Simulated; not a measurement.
**A Fermi-surface study of Cs2CuF4 (space group I4/mmm, No. 139)**

Input file:

```yaml
crystal:
  lattice:
    - [-2.15970356, 2.15970356, 7.0632472]
    - [2.15970356, -2.15970356, 7.0632472]
    - [2.15970356, 2.15970356, -7.0632472]
  atoms:
    - { symbol: Cs, position: [0.35435957, 0.35435957, 0.0] }
    - { symbol: Cs, position: [0.64564043, 0.64564043, 0.0] }
    - { symbol: Cu, position: [0.0, 0.0, 0.0], spin: 1.0 }
    - { symbol: F, position: [0.13390815, 0.13390815, 0.0] }
    - { symbol: F, position: [0.86609185, 0.86609185, 0.0] }
    - { symbol: F, position: [0.5, 0.0, 0.5] }
    - { symbol: F, position: [0.0, 0.5, 0.5] }
basis:
  ecutwfc: 420
kpoints:
  mp_grid: { grid: [14, 14, 14] }
hamiltonian:
  xc: pbe
  pseudopotentials: { kind: paw }
scf:
  occupations: { method: gaussian, width: 0.05 }
output:
  forces: true
  eigenvalues: true
  eigenstates:
    nscf_kmesh: { grid: [24, 24, 24] }
    top_band: c6
    de_dk: true
    localisation: true
  stress: true
  populations: true
checkpoint:
  write: ck
  compress: false
  write_wavefunctions: false
  write_every: 100000
magnetization:
  spin_polarized: true
```

Launched as:

```sh
dft run input.yaml --threads 2 --pin off --max-ram 5120MiB --backend cpu --events-out ev --progress --plain --runs-dir out
```

All numbers here come from DFT PBE, scalar-relativistic, plane waves, PAW; levels and slopes on a dense k mesh at the converged density. Collinear spin polarisation. Mesh 24×24×24, interpolated with the band slopes. Unrelaxed database geometry (largest force 0.5 eV/Å). The cell comes from a database of computed structures, not from a measurement.

### 1. The sheets

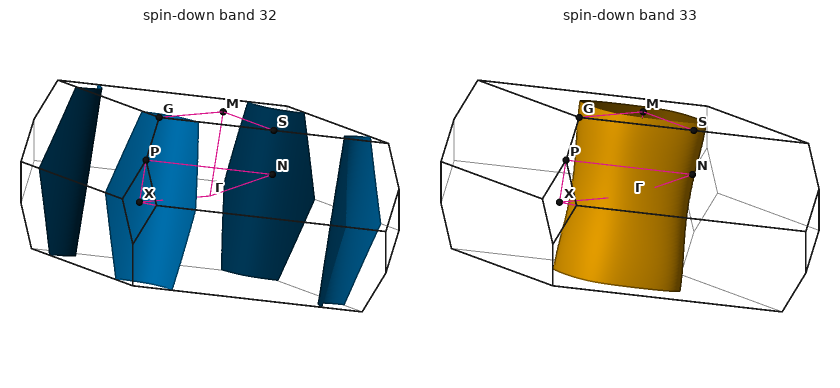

The figure shows the computed Fermi surface of this crystal. Each panel holds one band. The brighter face of a sheet looks towards empty states.

What does each sheet look like, and where are the electron and hole pockets?

Answer. Two bands cross the Fermi level; this is a quasi-two-dimensional metal.

Spin-down band 32: one open hole tube parallel to Γ–M. Spin-down band 33: one open electron tube parallel to Γ–M.

How large are the density of states and the plasma frequency?

Answer. The density of states at the Fermi level is 0.94 states/eV per primitive cell. The intraband plasma frequencies along the cartesian axes x, y and z of the cell as given are 1.6, 1.6 and 0.089 eV.

### 2. Nesting

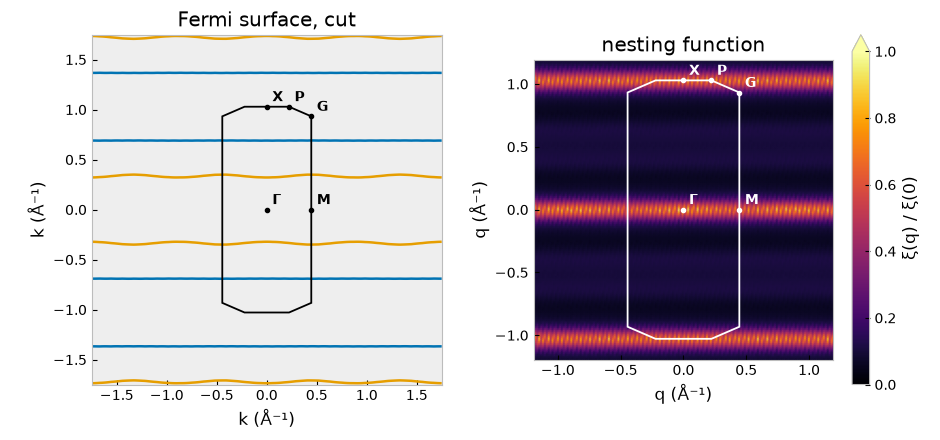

This crystal: a cut of the Fermi surface and the nesting function ξ(q) = Σ δ(ε_k) δ(ε_k+q) over all sheets (each δ a Gaussian as wide as the level changes between mesh points, at least 0.03 eV; heights depend on it), both in the plane through Γ, M and X.

Where is the strongest nesting away from q = 0?

Answer. The highest maximum lies at X, at q = (0.00, 0.00, −0.50) in units of the primitive reciprocal vectors. It reaches 0.91 of the value at q = 0, against a mean of 0.11. A peak of ξ alone doesn't prove an instability there.

### 3. Speeds

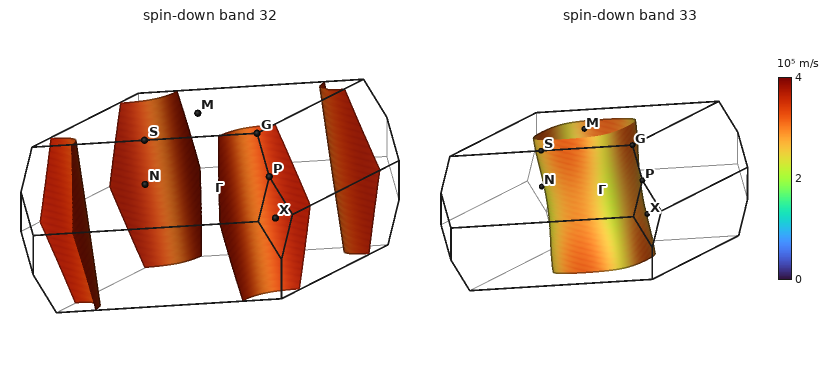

Fermi surface of this crystal, coloured by the Fermi speed.

Give the range and mean of the Fermi speed for each band.

Answer. Spin-down band 32: 3.0 to 3.8 × 10⁵ m/s over most of the sheet, 3.4 × 10⁵ m/s on average over states. Spin-down band 33: 2.3 to 3.1 × 10⁵ m/s over most of the sheet, 2.7 × 10⁵ m/s on average over states.

### 4. Cuts and bands

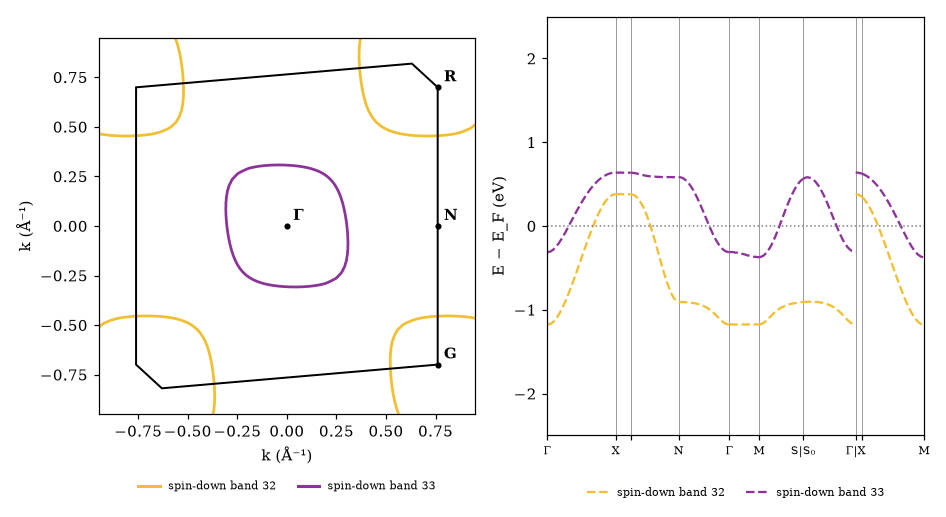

This crystal: cut through the Fermi surface in the plane through Γ, N and R, and the bands that cross the Fermi level.

For each band, read its level at the labelled points (eV from the Fermi level).

Answer.
```csv
band,Γ,M,X,P,N
spin-down band 32,−1.18,−1.18,+0.38,+0.38,−0.91
spin-down band 33,−0.31,−0.38,+0.64,+0.64,+0.58
```

Negative values are filled states.

### 5. Weight on the atoms

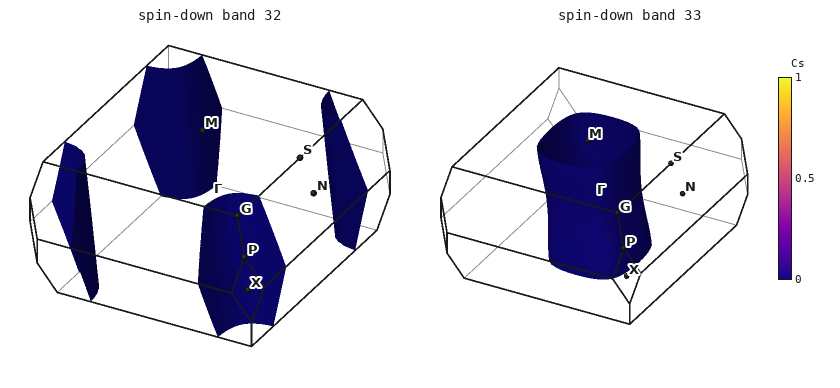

Fermi surface of this crystal, coloured by the weight of the states on Cs (Voronoi cells).

How much Cs character do the sheets have, and what else?

Answer. Spin-down band 32: Cu (74 %) and F (26 %); Cs holds 0 %. Spin-down band 33: Cu (75 %) and F (24 %); Cs holds 1 %.

No Hubbard term was used, so a compound that is really a magnetic or Mott insulator can come out metallic. The run ends with a net moment of 1.0 μB a cell, the order reached from its starting moments, not necessarily the lowest. Spin-orbit coupling is left out; with Cs it can split, shift or remove sheets. Necks and pockets thinner than about two mesh steps aren't resolved, so separate pockets may in truth be joined.

The run (self-consistency and the dense mesh) took 12 min on 2 threads of Arm Neoverse N1, with other jobs on the host, peak memory 4.1 GiB.
